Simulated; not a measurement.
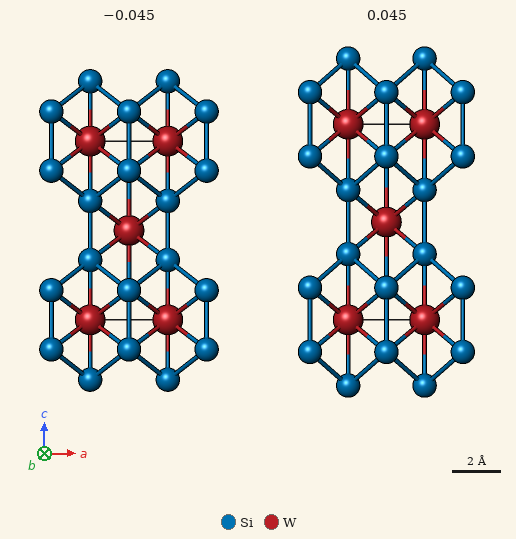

A crystal of Si2W (set up in I4/mmm), under uniaxial strain along c (a, b and atoms relaxed), with energies (extrapolated to zero smearing) counted from the relaxed crystal, which is the row at zero. The picture shows the first and the last member. Style: ball-and-stick. Shown: the cell of the calculation, along the b axis.

Computed with an electronic-structure code: DFT r2SCAN, scalar-relativistic, plane waves, PAW. (plane-wave cutoff 500 eV; k-point mesh 12 × 12 × 6; occupations gaussian; smearing width 0.1 eV; no spin polarisation; force threshold 0.008 eV/Å)

| strain | energy (meV/atom) | a (Å) | c (Å) |
| --- | --- | --- | --- |
| −0.045 | 53.01 | 3.238 | 7.453 |
| −0.03 | ? | ? | ? |
| −0.015 | 5.40 | 3.220 | 7.688 |
| 0.0 | 0.00 | 3.211 | 7.805 |
| 0.015 | 4.88 | 3.203 | 7.922 |
| 0.03 | 18.66 | 3.195 | 8.039 |
| 0.045 | 40.13 | 3.187 | 8.156 |

Question: Estimate the missing row from the others, and compare with the calculation.

Answer: A parabola through three neighbouring rows (−0.045, −0.015, 0.0) gives, with Lagrange weights, (0.3333)(53.01) + (1.0000)(5.40) + (−0.3333)(0.00) = 23.07 meV/atom. The calculation gives 22.51 meV/atom (a = 3.229 Å, c = 7.570 Å). The estimate is 0.56 meV/atom too high. From the first member to the last: Si–W 2.494 → 2.740 Å, Si–Si 2.466 → 2.677 Å, W–W 3.238 → 3.187 Å.

The whole series:

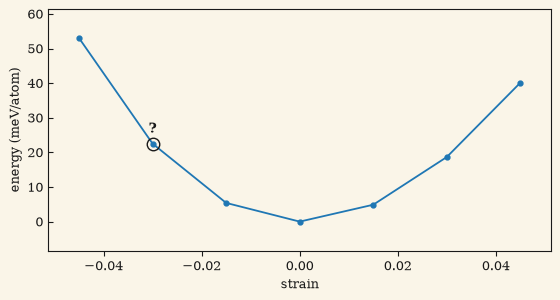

Whether another phase lies lower wasn't checked.

Wall times with 6 atoms in the input, where recorded: r2SCAN single point, 14 s on one thread of Intel Xeon 6975P-C (Granite Rapids); r2SCAN cell relaxation (6 runs), 3.4 to 4.6 min each on one thread of Intel Xeon at 2.5 GHz (Skylake/Cascade Lake). Launch command: `dft run input.yaml --threads 1 --pin off --max-ram 2560MiB --backend cpu --events-out ev --progress --plain --runs-dir out`. This isn't a like-for-like benchmark. The hosts were shared with other jobs. The program was a development build.
